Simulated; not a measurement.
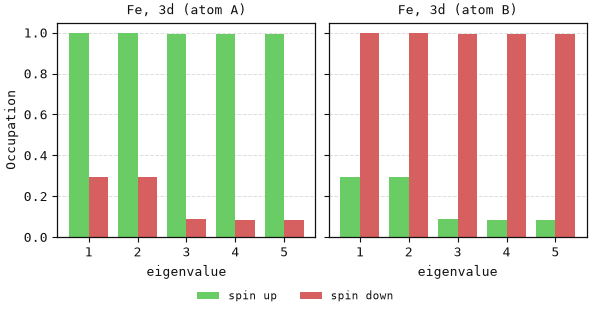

Write a caption with the findings.

Eigenvalues of the local occupation matrix of the d shell, one panel for each unlike atom (Löwdin-orthogonalised atomic projectors). System: NaFeO₂, space group R-3m, 8 atoms in the cell, NaFeO2 type. Method: DFT PBE+U, scalar-relativistic, plane waves, PAW, Ueff = 4 eV on Fe d, spin-polarised, 7×7×7 k mesh, 420 eV cutoff, Gaussian smearing of 0.05 eV.

Counting eigenvalues over 0.6 as filled, Fe (atom A) has 5 filled d states (d⁵), 5 up and 0 down, high spin; the eigenvalues sum to 5.8; Fe (atom B) has 5 filled d states (d⁵), 0 up and 5 down, high spin; the eigenvalues sum to 5.8. The small eigenvalues come from mixing with neighbours' orbitals.

Start of the run: from atoms, default search. Such runs often end in metastable states, so this need not be the lowest one. The atoms aren't at rest in this cell (largest force 4.1 eV/Å), so the relaxed material can differ. The cell is at 25 GPa in this functional.

Cost: the run behind this (8 atoms in its input) took 17 s of wall time on 4 threads of Arm Neoverse N1, with a peak memory of 0.69 GiB. Command: `dft run input.yaml --threads 4 --pin off --max-ram 6144MiB --backend cpu --events-out ev --progress --plain --runs-dir out`. The host was shared, and the program was a development build.
